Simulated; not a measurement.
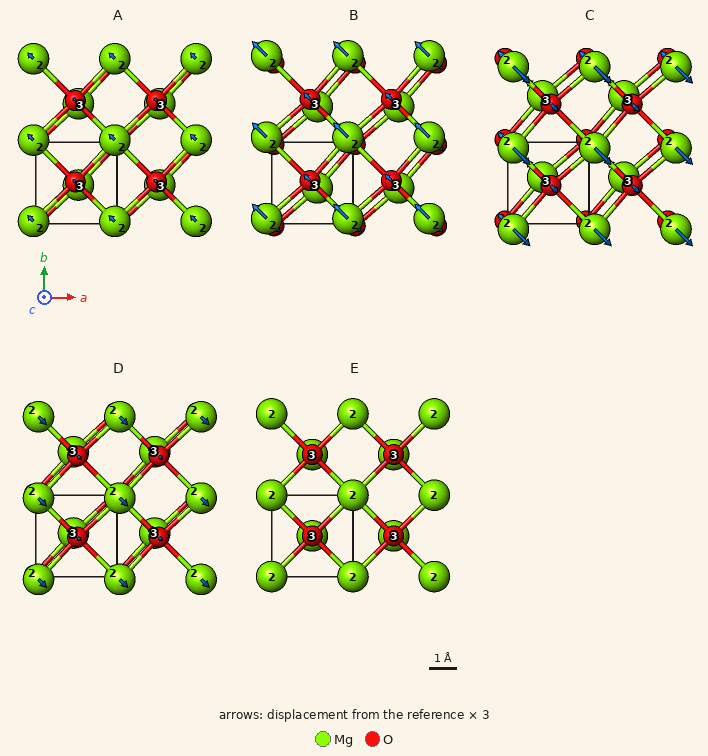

Energy scan for crystalline MgO (Fm-3m), in which a normal mode of wave vector (0, 1/2, 1/2) of the primitive cell, folded into a doubled cell, (one arbitrary combination within a set of 2 degenerate modes) is frozen in with the cell fixed, the amplitude being the largest displacement of an atom. A ball-and-stick model of the cell of the calculation, repeated 2 × 2 × 1 with one cell outlined, seen along the c axis. Blue arrows: displacements from the reference.

Theory: DFT PBE, scalar-relativistic, plane waves, PAW. Settings: plane-wave cutoff 420 eV; k-point mesh 8 × 8 × 6; occupations gaussian; smearing width 0.05 eV; no spin polarisation. Energies (free energies at the smearing named) are counted from the cell as listed in its source, which wasn't relaxed.

Question: Rank the frames from lowest to highest energy.

Answer: Lowest first: E (the amplitude 0.00 Å, 0 meV/cell), A (the amplitude 0.1125 Å, 99 meV/cell), D (the amplitude −0.15 Å, 177 meV/cell), B (the amplitude 0.2625 Å, 553 meV/cell), C (the amplitude −0.30 Å, 728 meV/cell). Over the whole scan: the harmonic wavenumber of the mode is 277 cm⁻¹, a stable vibration. The lowest computed point lies at the amplitude 0.00 Å (0 meV/cell). The end points stand at 728 meV/cell (−0.30 Å) and 728 meV/cell (0.30 Å). The well is symmetric. At the highest point the shortest interatomic distance is 1.97 Å, against 2.13 Å in the reference.

Wall times, where recorded: PBE single point (9 runs, 4 atoms), 1.2 to 2.1 s each; PBE phonon run, 7.4 s. They ran on 2 threads of Intel Xeon Platinum 8259CL (Skylake/Cascade Lake). Launch command: `dft run input.yaml --threads 2 --pin off --max-ram 5120MiB --backend cpu --events-out ev --progress --plain --runs-dir out`. Each time covers all that its run computed. The hosts were shared, and the program was a development build.
